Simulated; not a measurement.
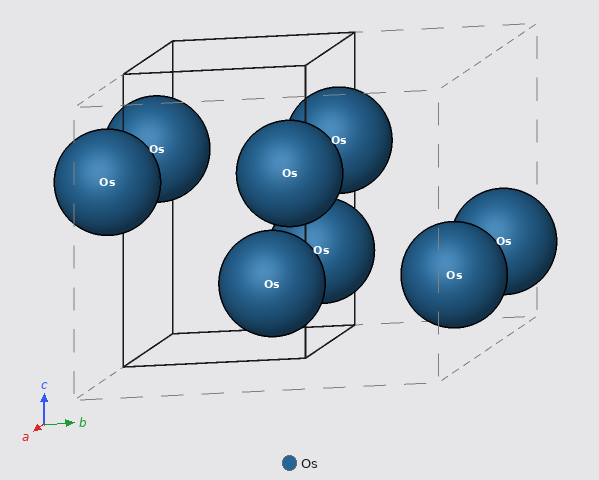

The crystal in a spheres-only representation, seen slightly off an axis. The picture spans 2×2×1 cells, one conventional unit cell being drawn with solid lines.

Os, space group P-1 (No. 2), a = 2.73 Å, b = 2.73 Å, c = 4.32 Å, α = 90.00°, β = 90.00°, γ = 120.00°.

The calculation used an electronic-structure code, DFT PBE, scalar-relativistic, plane waves, PAW, with wavefunction cutoff 420 eV, k-points on an 18×18×12 grid, Gaussian smearing of 0.15 eV, no spin polarisation.

What does the calculation say: metal or gapped?

Answer. No gap: in this calculation bands cross the Fermi level.

What pressure does the calculation give for this cell?

Answer. The computed pressure is 38.3 GPa (compressed: it would expand). The stress isn't hydrostatic: its largest component is 67.5 GPa in size.

Its origin is a structure as deposited in the Crystallography Open Database. The cell was then strained or its atoms displaced on purpose. The program was used for an electronic-structure calculation on it.

At this level of theory the run's own cell isn't at rest (compressed, at 38 GPa and forces up to 7.9 eV/Å), so its distances can differ from those at equilibrium, the more so the softer the solid.

The PBE single point behind this (2 atoms in its input) needed 1.8 min on one thread of Arm Neoverse N1, with a peak memory of 1 GiB. The command was `dft run input.yaml --threads 1 --pin off --max-ram 2560MiB --backend cpu --events-out ev --progress --plain --runs-dir out`. The host was shared, and the program was a development build.
